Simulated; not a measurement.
# What a change does: single-point calculation on LaCuNi4

System: LaCuNi4 (P-6m2, 18 atoms in the cell).
Method of run A: DFT PBE, scalar-relativistic, plane waves, PAW, spin-polarised.

The structure derives from a Materials Project entry. Text and figures count atoms from 1; the logs count them from 0 in places.

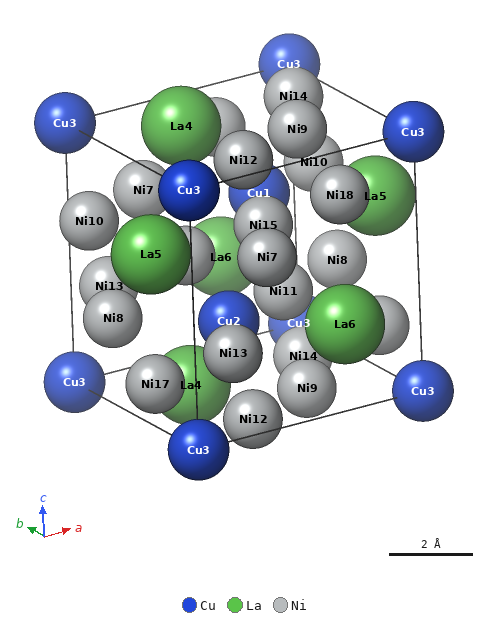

Figure 1. The structure (spheres-only view of the cell of the calculation, seen at an oblique angle; atoms are numbered from 1 in the order of the input). An atom can appear more than once, as a periodic image.

**Input file, run A**
```yaml
crystal:
  lattice:
    - [-2.5216029051, -4.367544354, -3.9875251747]
    - [-2.5216029102, 4.3675443511, -3.9875251747]
    - [5.0432058153, 2.9e-09, -3.9875251747]
  atoms:
    - { symbol: Cu, position: [0.6666666667, 0.6666666667, 0.6666666667] }
    - { symbol: Cu, position: [0.3333333333, 0.3333333333, 0.3333333333] }
    - { symbol: Cu, position: [0.0, 0.0, 0.0] }
    - { symbol: La, position: [0.3333333333, 0.6666666667, 0.0] }
    - { symbol: La, position: [1.0, 0.3333333333, 0.6666666667] }
    - { symbol: La, position: [0.6666666667, 1.0, 0.3333333333] }
    - { symbol: Ni, position: [0.3333333333, 0.0, 0.6666666667], spin: 0.22 }
    - { symbol: Ni, position: [0.0, 0.6666666667, 0.3333333333], spin: 0.22 }
    - { symbol: Ni, position: [0.6666666667, 0.3333333333, 0.0], spin: 0.22 }
    - { symbol: Ni, position: [0.0010387644, 0.8333333333, 0.6656279023], spin: 0.23 }
    - { symbol: Ni, position: [0.667705431, 0.5, 0.332294569], spin: 0.23 }
    - { symbol: Ni, position: [0.3343720977, 0.1666666667, 0.9989612356], spin: 0.23 }
    - { symbol: Ni, position: [0.1666666667, 0.9989612356, 0.3343720977], spin: 0.23 }
    - { symbol: Ni, position: [0.8333333333, 0.6656279023, 0.0010387644], spin: 0.23 }
    - { symbol: Ni, position: [0.5, 0.332294569, 0.667705431], spin: 0.23 }
    - { symbol: Ni, position: [0.332294569, 0.667705431, 0.5], spin: 0.23 }
    - { symbol: Ni, position: [0.9989612356, 0.3343720977, 0.1666666667], spin: 0.23 }
    - { symbol: Ni, position: [0.6656279023, 0.0010387644, 0.8333333333], spin: 0.23 }
basis:
  ecutwfc: 420
  xc_grid: 2
kpoints:
  mp_grid: { grid: [3, 3, 3], shift: [0.0, 0.0, 0.0] }
hamiltonian:
  xc: pbe
scf:
  occupations: { method: gaussian, width: 0.05 }
  lower_state_search: "off"
output:
  forces: true
  stress: true
  eigenvalues: true
  populations: true
magnetization:
  spin_polarized: true
```

Command:
```bash
dft run input.yaml --threads 8 --pin off --max-ram 14336MiB --backend cpu --events-out ev --progress --plain --runs-dir out
```

Hardware: 8 threads of Arm Neoverse V2, 24 GiB of memory available, shared host.

**Output, shortened to warnings, some set-up lines, iterations and results (run A)**
```
Basis set: ecut = 420 eV, 5173 PW (Γ), exchange–correlation on 90×90×90 points (8 copies of the dense FFT grid, shifted against one another)
Symmetry: 18 space group operations
k-points: 6 of 27 (time reversal used)
Initial density: superposition of atomic densities (chi_scale 0.1, normalization cell, long waves kept (reshape's long-wave potential 0.00 eV rms))
[...]
SCF iter   1: F=—  HF=-108752.650825 eV  |F-HF|=—  |Δ(HF+E_count)|=         —  Δρ=4.12e-1 (↑4.07e-1 ↓4.12e-1)  dr2=1.65e3  dr2_m=7.36e-1  M=0.427 μB ∫|m|=0.605 μB  β_m=0.30  …
SCF iter   2: F=—  HF=-108810.972821 eV  |F-HF|=—  |Δ(HF+E_count)|=    5.83e1  Δρ=2.31e-1 (↑2.22e-1 ↓2.31e-1)  dr2=3.17e2  dr2_m=1.50e-1  M=2.618 μB ∫|m|=2.753 μB  β_m=1.00  …
SCF iter   3: F=—  HF=-108721.954359 eV  |F-HF|=—  |Δ(HF+E_count)|=    8.90e1  Δρ=1.08e-1 (↑1.05e-1 ↓1.08e-1)  dr2=6.69e1  dr2_m=1.71e-1  M=1.507 μB ∫|m|=1.912 μB  β_m=0.30  …
SCF iter   4: F=—  HF=-108710.941615 eV  |F-HF|=—  |Δ(HF+E_count)|=    1.10e1  Δρ=6.95e-2 (↑6.95e-2 ↓6.91e-2)  dr2=3.03e1  dr2_m=1.44e-2  M=1.934 μB ∫|m|=2.382 μB  β_m=1.00  …
SCF iter   5: F=—  HF=-108707.168836 eV  |F-HF|=—  |Δ(HF+E_count)|=    3.77e0  Δρ=1.06e-2 (↑1.04e-2 ↓1.06e-2)  dr2=1.27e0  dr2_m=8.06e-3  M=1.726 μB ∫|m|=2.281 μB  β_m=0.30  …
[... 16 lines ...]
SCF iter  22: F=—  HF=-108707.233171 eV  |F-HF|=—  |Δ(HF+E_count)|=   6.23e-7  Δρ=1.74e-5 (↑1.11e-5 ↓1.74e-5)  dr2=1.59e-6  dr2_m=6.19e-8  M=2.755 μB ∫|m|=3.587 μB  β_m=0.82  …
SCF iter  23: F=—  HF=-108707.233171 eV  |F-HF|=—  |Δ(HF+E_count)|=   8.68e-8  Δρ=2.14e-5 (↑1.32e-5 ↓2.14e-5)  dr2=2.45e-6  dr2_m=5.48e-8  M=2.756 μB ∫|m|=3.587 μB  β_m=0.62  …
SCF iter  24: F=—  HF=-108707.233171 eV  |F-HF|=—  |Δ(HF+E_count)|=   1.47e-7  Δρ=6.37e-6 (↑4.32e-6 ↓6.37e-6)  dr2=2.23e-7  dr2_m=4.71e-9  M=2.756 μB ∫|m|=3.587 μB  β_m=0.64  …
SCF iter  25: F=-108707.233171 eV  HF=-108707.233171 eV  |F-HF|=8.14e-8  |Δ(HF+E_count)|=   1.72e-8  Δρ=3.95e-6 (↑2.43e-6 ↓3.95e-6)  dr2=8.50e-8  dr2_m=1.69e-9  M=2.756 μB …
SCF 1 converged in 25 iterations: F = -108707.233171 eV  dr2 = 8.50e-8
SCF converged after 25 iterations
Magnetization: 2.7558 μB (154.3779 up, 151.6221 down)
Absolute magnetization: 3.5896 μB (∫|ρ↑−ρ↓|, with the PAW one-centre terms)
Spin contamination: 0.0510 ħ² per cell (⟨S²⟩ above its minimum at these occupations)
Per-site moments (μB) at R_I (Å): [(0.021408480613617036, 1.0205591117874233), (0.02140848061361666, 1.0205591117874233), (0.021408480613617054, 1.0205591117874233), (-0.028259180278086778, 1.2010746969530663), (-0.02825918027808617, 1.2010746969530666), (-0.02825918027808675, 1.2010746969530668), …
Free energy (F): -108707.233171 eV
Harris-Foulkes:  -108707.233171 eV  (|F-HF|=8.14e-8)
Internal energy: -108707.206762 eV  (E = F + TS)
E sigma→0 (E₀):  -108707.219966 eV
Entropy (-TS):   -0.026409 eV (-1.467 meV/atom)
Fermi energy:    15.730454 eV
--- Per-component energies (eV) ---
  E_band       = -4971.785364
  E_kinetic    = 4881.372236
  E_local      = -66417.398537  (includes V_loc(G=0)·N_el)
  E_nonlocal   = 9091.658947
  E_hartree    = 28725.325265
  E_xc         = -1705.541365
  E_vxc        = -2102.993983  (∫ρ·V_xc dr)
  E_paw        = -40808.228084  (= ΣΔE_a)
  E_vpaw       = -7875.106769  (= ΣTr[D̂ρ^β])
  E_aug_tail   = 0.006255  (compensation charges beyond the density's cutoff)
  E_ewald      = -42474.401478
  E_smearing   = -0.026409  (= −TS)
  E_closure    = 0.000000  (closes the sum)
  Σ components = -108707.233171   (vs F -108707.233171, Δ=0.00e0)
--- Forces (eV/Å), atoms counted from 1 ---
  atom   1  Cu    -0.00000000     0.00000000    -0.00000000
  atom   2  Cu     0.00000000    -0.00000000    -0.00000000
  atom   3  Cu    -0.00000000     0.00000000    -0.00000000
  atom   4  La    -0.00000000     0.00000000     0.00000000
  atom   5  La    -0.00000000    -0.00000000     0.00000000
  atom   6  La    -0.00000000    -0.00000000     0.00000000
  atom   7  Ni     0.00000000     0.00000000    -0.00000000
  atom   8  Ni     0.00000000     0.00000000    -0.00000000
  atom   9  Ni     0.00000000     0.00000000    -0.00000000
  atom  10  Ni     0.00665523     0.00384240     0.00000000
  atom  11  Ni     0.00665523     0.00384240     0.00000000
  atom  12  Ni     0.00665523     0.00384240    -0.00000000
[...]
```

For run B the input was changed thus:
```diff
+  hubbard: { sites: [{ species: Ni, l: d, u_eff: 5.0 }], double_counting: amf }
-  populations: true
```

How does run B compare with run A?

The total energies belong to different models, so their difference says nothing on which is more stable or more accurate. The net moment of the cell goes from 2.76 to 4.84 μB. The pressure goes from 0.13 to 5.73 GPa. The largest force goes from 0.008 to 0.062 eV/Å. The SCF takes 42 iterations against 25. On the same kind of shared host run B took about 1.8 times as long.

**Output, shortened to warnings, some set-up lines, iterations and results (run B)**
```
Basis set: ecut = 420 eV, 5173 PW (Γ), exchange–correlation on 90×90×90 points (8 copies of the dense FFT grid, shifted against one another)
Symmetry: 18 space group operations
k-points: 6 of 27 (time reversal used)
Initial density: superposition of atomic densities (chi_scale 0.1, normalization cell, long waves kept (reshape's long-wave potential 0.00 eV rms))
[...]
SCF iter   1: F=—  HF=-108752.650825 eV  |F-HF|=—  |Δ(HF+E_count)|=         —  Δρ=4.12e-1 (↑4.07e-1 ↓4.12e-1)  dr2=1.65e3  dr2_m=7.36e-1  M=0.427 μB ∫|m|=0.605 μB  β_m=0.30  …
SCF iter   2: F=—  HF=-108810.958374 eV  |F-HF|=—  |Δ(HF+E_count)|=    5.83e1  Δρ=2.31e-1 (↑2.22e-1 ↓2.31e-1)  dr2=3.18e2  dr2_m=1.78e-1  M=2.734 μB ∫|m|=2.840 μB  β_m=1.00  …
SCF iter   3: F=—  HF=-108722.099313 eV  |F-HF|=—  |Δ(HF+E_count)|=    8.89e1  Δρ=1.08e-1 (↑1.05e-1 ↓1.08e-1)  dr2=6.68e1  dr2_m=1.24e-1  M=1.739 μB ∫|m|=2.115 μB  β_m=0.30  …
SCF iter   4: F=—  HF=-108711.134012 eV  |F-HF|=—  |Δ(HF+E_count)|=    1.10e1  Δρ=6.96e-2 (↑6.91e-2 ↓6.96e-2)  dr2=3.03e1  dr2_m=2.22e-2  M=2.352 μB ∫|m|=2.733 μB  β_m=1.00  …
SCF iter   5: F=—  HF=-108707.423872 eV  |F-HF|=—  |Δ(HF+E_count)|=    3.71e0  Δρ=1.17e-2 (↑1.15e-2 ↓1.17e-2)  dr2=1.34e0  dr2_m=2.84e-2  M=2.665 μB ∫|m|=3.048 μB  β_m=1.00  …
[... 33 lines ...]
SCF iter  39: F=-108710.334860 eV  HF=-108710.334860 eV  |F-HF|=5.78e-8  |Δ(HF+E_count)|=   1.81e-8  Δρ=3.37e-6 (↑3.37e-6 ↓2.39e-6)  dr2=5.66e-8  dr2_m=2.95e-9  M=4.843 μB …
SCF iter  40: F=-108710.334860 eV  HF=-108710.334860 eV  |F-HF|=6.06e-8  |Δ(HF+E_count)|=   2.59e-9  Δρ=3.10e-6 (↑3.10e-6 ↓2.27e-6)  dr2=6.04e-8  dr2_m=5.58e-10  M=4.843 μB …
SCF iter  41: F=-108710.334850 eV  HF=-108710.334860 eV  |F-HF|=1.05e-5  |Δ(HF+E_count)|=   7.17e-7  Δρ=3.60e-5 (↑3.60e-5 ↓3.23e-5)  dr2=1.06e-5  dr2_m=1.17e-8  M=4.843 μB …
SCF iter  42: F=-108710.334860 eV  HF=-108710.334860 eV  |F-HF|=1.02e-7  |Δ(HF+E_count)|=   7.09e-7  Δρ=3.55e-6 (↑3.52e-6 ↓3.55e-6)  dr2=9.94e-8  dr2_m=8.13e-11  M=4.843 μB …
SCF 1 converged in 42 iterations: F = -108710.334860 eV  dr2 = 9.94e-8
SCF converged after 42 iterations
an eigenvalue changed by more than its tolerance at an iteration that met the thresholds in force, so the SCF went on 2 times, its first undamped step at iteration 40: the last check found none over its tolerance
Magnetization: 4.8428 μB (155.4214 up, 150.5786 down)
Absolute magnetization: 6.9183 μB (∫|ρ↑−ρ↓|, with the PAW one-centre terms)
Spin contamination: 1.2353 ħ² per cell (⟨S²⟩ above its minimum at these occupations)
Per-site moments (μB) at R_I (Å): [(-0.017022392428944478, 1.0205591117874233), (-0.017022392428945057, 1.0205591117874233), (-0.017022392428944724, 1.0205591117874233), (-0.03180937367055885, 1.2010746969530663), (-0.031809373670558694, 1.2010746969530666), (-0.03180937367055893, …
Free energy (F): -108710.334860 eV
Harris-Foulkes:  -108710.334860 eV  (|F-HF|=1.02e-7)
Internal energy: -108710.326909 eV  (E = F + TS)
E sigma→0 (E₀):  -108710.330884 eV
Entropy (-TS):   -0.007951 eV (-0.442 meV/atom)
Fermi energy:    15.978227 eV
--- Per-component energies (eV) ---
  E_band       = -5012.312317
  E_kinetic    = 4871.971643
  E_local      = -66364.981509  (includes V_loc(G=0)·N_el)
  E_nonlocal   = 9085.160518
  E_hartree    = 28682.652863
  E_xc         = -1706.042391
  E_vxc        = -2103.568218  (∫ρ·V_xc dr)
  E_hubbard    = -8.143000  (on-site DFT+U / exact-exchange correction)
  E_vhub       = -16.285977  (the Hubbard potential's part of the band-sum identity)
  E_paw        = -40796.549561  (= ΣΔE_a)
  E_vpaw       = -7849.874365  (= ΣTr[D̂ρ^β])
  E_aug_tail   = 0.006007  (compensation charges beyond the density's cutoff)
  E_ewald      = -42474.401478
  E_smearing   = -0.007951  (= −TS)
  E_closure    = 0.000000  (closes the sum)
  Σ components = -108710.334860   (vs F -108710.334860, Δ=0.00e0)
DFT+U double counting: amf (around mean field; hamiltonian.hubbard.double_counting)
--- Forces (eV/Å), atoms counted from 1 ---
  atom   1  Cu    -0.00000000     0.00000000     0.00000000
  atom   2  Cu    -0.00000000     0.00000000     0.00000000
  atom   3  Cu    -0.00000000     0.00000000     0.00000000
  atom   4  La     0.00000000     0.00000000    -0.00000000
[...]
```

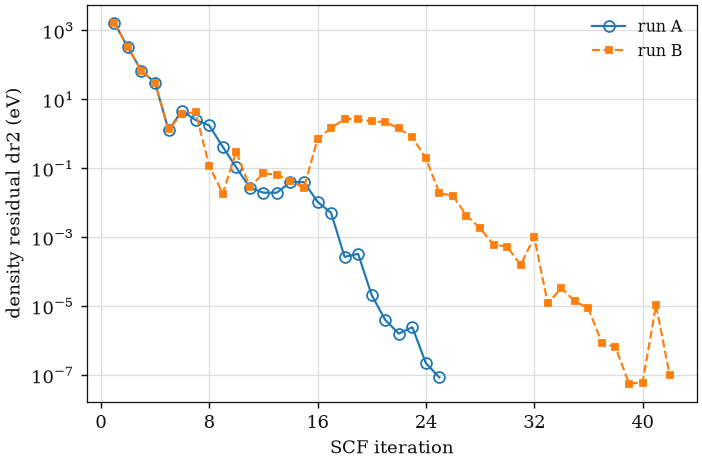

Figure 2. Convergence of the two runs: density residual dr2 against the SCF iteration. Run A takes 25 iterations in all, and run B takes 42.

**The two runs side by side**

```csv
quantity,run A,run B
outcome,converged,converged
free energy per atom (eV),−6039.2907,−6039.4630
"energy per atom, smearing taken to zero (eV)",−6039.2900,−6039.4628
gap on the mesh (eV),0.00,0.00
net moment of the cell (μB),2.76,4.84
absolute moment of the cell (μB),3.59,6.92
pressure (GPa),0.13,5.73
largest force (eV/Å),0.008,0.062
SCF iterations,25,42
irreducible k-points,6,6
plane waves at Γ,5173,5173
wall time (shared host),27 s,49 s
```

For run A: The electronic state found may not be the lowest one.
